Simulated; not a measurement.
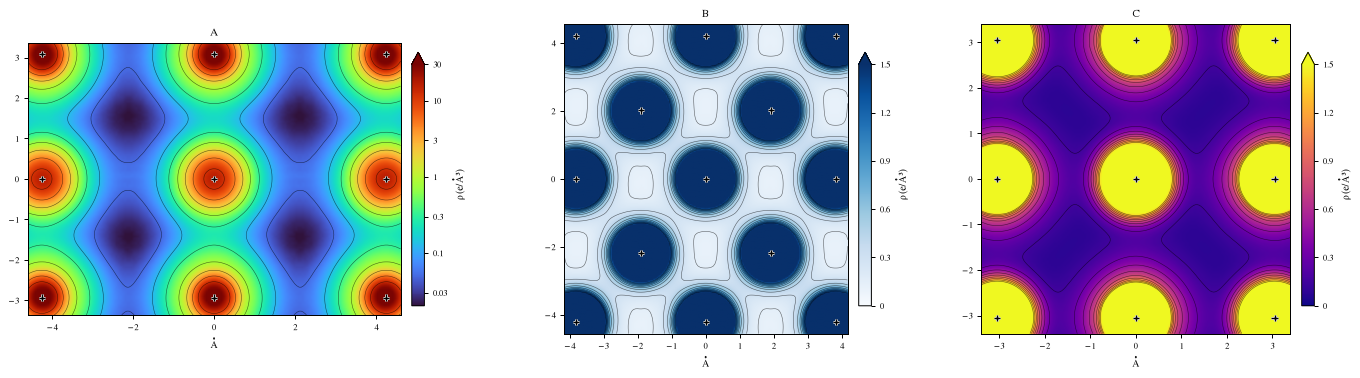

The valence pseudo-density of 3 systems, each on a plane through atoms (crosses mark nuclei in the plane).

Level of theory: DFT, PBE, PAW with the program's default frozen-core files, scalar-relativistic.

System 1: SnSe, the (100) plane of the conventional cell. Space group I4mm; changed on purpose from its base cell (atom 1 (Sn) moved by [0.0, 0.0, 0.08] Å, PAW files).

```
Sn Se
1.0
     3.01000    3.01000    0.00000
     3.01000   -3.01000    0.00000
     0.00000    0.00000   -6.02000
Sn Se
2 2
Direct
  0.00000 0.00000 0.98671
  0.50000 0.50000 0.48671
  0.00000 0.00000 0.50000
  0.50000 0.50000 0.00000
```

System 2: YTe, the (010) plane of the conventional cell. Space group Fm-3m; computed pressure about 2 GPa in this cell; computed without spin polarisation.

System 3: HgPt, the (101) plane of the conventional cell. Space group Pmm2; changed on purpose from its base cell (atom 2 (Pt) moved by [0.12, 0.0, 0.0] Å, PAW files); not relaxed (largest force 0.6 eV/Å); computed pressure about 13 GPa in this cell.

```
Hg Pt
1.0
     0.00000    2.97100    0.00000
     0.00000    0.00000    3.82500
     2.97100    0.00000    0.00000
Hg Pt
1 1
Cartesian
  0.0000 0.0000 0.0000
  1.6055 1.4855 1.9125
```

Which map belongs to which system?

Answer. Panel A is system 1, SnSe: the plane holds Sn and Se. Sn–Se (2.93 Å): the density is about 0.26 e/Å³ at the midpoint. Panel B is system 3, HgPt: the plane holds Hg and Pt. Hg–Pt (2.78 Å): the density is about 0.35 e/Å³ at the midpoint. Panel C is system 2, YTe: the plane holds Y and Te. Y–Te (3.05 Å): the density is about 0.23 e/Å³ at the midpoint.

Cost: 3 timed runs behind this (inputs of 2 atoms) needed 13 to 28 s of wall time each, on one thread of Arm Neoverse V1. Launch command: `dft run input.yaml --threads 1 --pin off --max-ram 2048MiB --backend cpu --events-out ev --progress --plain --runs-dir out`. The hosts were shared, so the times are rough. The program was a development build.
